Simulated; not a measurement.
Input file:

```
crystal:
  lattice:
    - [0.0, 7.2086095624, 5.2639672426]
    - [7.2086095624, 0.0, -5.2639672426]
    - [-7.2086095624, 0.0, -5.2639672426]
  atoms:
    - { symbol: Hf, position: [0.25, 0.25, 0.5] }
    - { symbol: Hf, position: [0.75, 0.0, 0.25] }
    - { symbol: Hf, position: [0.25, 0.5, 0.25] }
    - { symbol: Hf, position: [0.25, 0.0, 0.75] }
    - { symbol: Hf, position: [0.75, 0.75, 0.5] }
    - { symbol: Hf, position: [0.75, 0.25, 0.0] }
    - { symbol: Hf, position: [0.25, 0.75, 0.0] }
    - { symbol: Hf, position: [0.75, 0.5, 0.75] }
    - { symbol: Hf, position: [0.5, 0.25, 0.25] }
    - { symbol: Hf, position: [0.0, 0.0, 0.0] }
    - { symbol: Hf, position: [0.5, 0.5, 0.0] }
    - { symbol: Hf, position: [0.5, 0.0, 0.5] }
    - { symbol: Hf, position: [0.0, 0.75, 0.25] }
    - { symbol: Hf, position: [0.0, 0.25, 0.75] }
    - { symbol: Hf, position: [0.5, 0.75, 0.75] }
    - { symbol: Hf, position: [0.0, 0.5, 0.5] }
    - { symbol: O, position: [0.25, 0.0283739519, 0.5283739519] }
    - { symbol: O, position: [0.75, 0.7783739519, 0.2783739519] }
    - { symbol: O, position: [0.25, 0.2783739519, 0.2783739519] }
    - { symbol: O, position: [0.25, 0.7783739519, 0.7783739519] }
    - { symbol: O, position: [0.75, 0.5283739519, 0.5283739519] }
    - { symbol: O, position: [0.75, 0.0283739519, 0.0283739519] }
    - { symbol: O, position: [0.25, 0.5283739519, 0.0283739519] }
    - { symbol: O, position: [0.75, 0.2783739519, 0.7783739519] }
    - { symbol: O, position: [0.5, 0.2216260481, 0.4716260481] }
    - { symbol: O, position: [0.0, 0.9716260481, 0.2216260481] }
    - { symbol: O, position: [0.5, 0.4716260481, 0.2216260481] }
    - { symbol: O, position: [0.5, 0.9716260481, 0.7216260481] }
    - { symbol: O, position: [0.0, 0.7216260481, 0.4716260481] }
    - { symbol: O, position: [0.0, 0.2216260481, 0.9716260481] }
    - { symbol: O, position: [0.5, 0.7216260481, 0.9716260481] }
    - { symbol: O, position: [0.0, 0.4716260481, 0.7216260481] }
    - { symbol: O, position: [0.5, 0.4716260481, 0.7216260481] }
    - { symbol: O, position: [0.0, 0.2216260481, 0.4716260481] }
    - { symbol: O, position: [0.5, 0.7216260481, 0.4716260481] }
    - { symbol: O, position: [0.5, 0.2216260481, 0.9716260481] }
    - { symbol: O, position: [0.0, 0.9716260481, 0.7216260481] }
    - { symbol: O, position: [0.0, 0.4716260481, 0.2216260481] }
    - { symbol: O, position: [0.5, 0.9716260481, 0.2216260481] }
    - { symbol: O, position: [0.0, 0.7216260481, 0.9716260481] }
    - { symbol: O, position: [0.25, 0.2783739519, 0.7783739519] }
    - { symbol: O, position: [0.75, 0.0283739519, 0.5283739519] }
    - { symbol: O, position: [0.25, 0.5283739519, 0.5283739519] }
    - { symbol: O, position: [0.25, 0.0283739519, 0.0283739519] }
    - { symbol: O, position: [0.75, 0.7783739519, 0.7783739519] }
    - { symbol: O, position: [0.75, 0.2783739519, 0.2783739519] }
    - { symbol: O, position: [0.25, 0.7783739519, 0.2783739519] }
    - { symbol: O, position: [0.75, 0.5283739519, 0.0283739519] }
basis:
  ecutwfc: 420
  xc_grid: 2
kpoints:
  mp_grid: { grid: [2, 2, 2], shift: [0.5, 0.5, 0.5] }
hamiltonian:
  xc: pbe
scf:
  occupations: { method: gaussian, width: 0.01 }
output:
  forces: true
  stress: true
  eigenvalues: true
  write_density: true
  write_potential: true
  elf: true
  volumetric_format: npy
```

Command:

```sh
dft run input.yaml --threads 4 --pin off --max-ram 10240MiB --backend cpu --events-out ev --progress --plain --runs-dir out
```

Space group P4₂/nmc; a cell that goes back to a database of computed crystals (as listed there, or changed since), not necessarily the ambient phase.

Level of theory: DFT PBE, scalar-relativistic, plane waves, PAW.

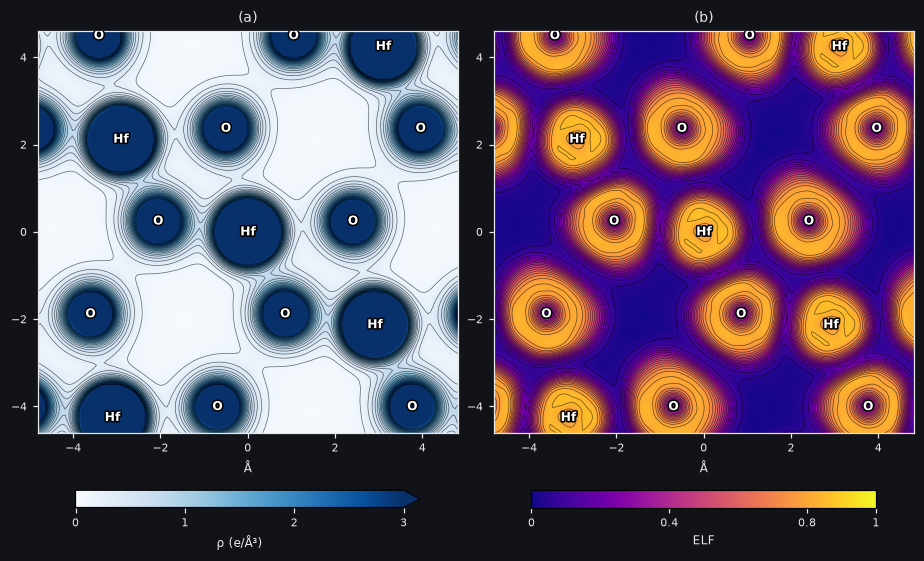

HfO2. (a) valence electron density; (b) electron localisation function on the (100) plane of the calculation cell.

In a PAW calculation such maps are meaningful between the atoms, not at the nuclei.

Read the bonding off the picture.

Answer.
- The section cuts through Hf and O sites.
- Hf–O (2.07 Å): ρ is about 0.81 e/Å³ halfway; the ELF peaks at about 0.85 in the valence shell of O, 0.6 Å from its nucleus, and drops to about 0.20 between the two atoms (no localised pair shows between them).
- Between the atoms the lowest density in this plane is 0.02 e/Å³.
- The features right at Hf lie inside the PAW spheres, where the map follows smoothed inner orbitals and isn't to be read closely.

Run time: a run of the PBE single point behind this (48 atoms in its input) took 23 s of wall time on 4 threads of Arm Neoverse V1, with a peak memory of 2.7 GiB. The host was shared with other jobs. The program was a development build.
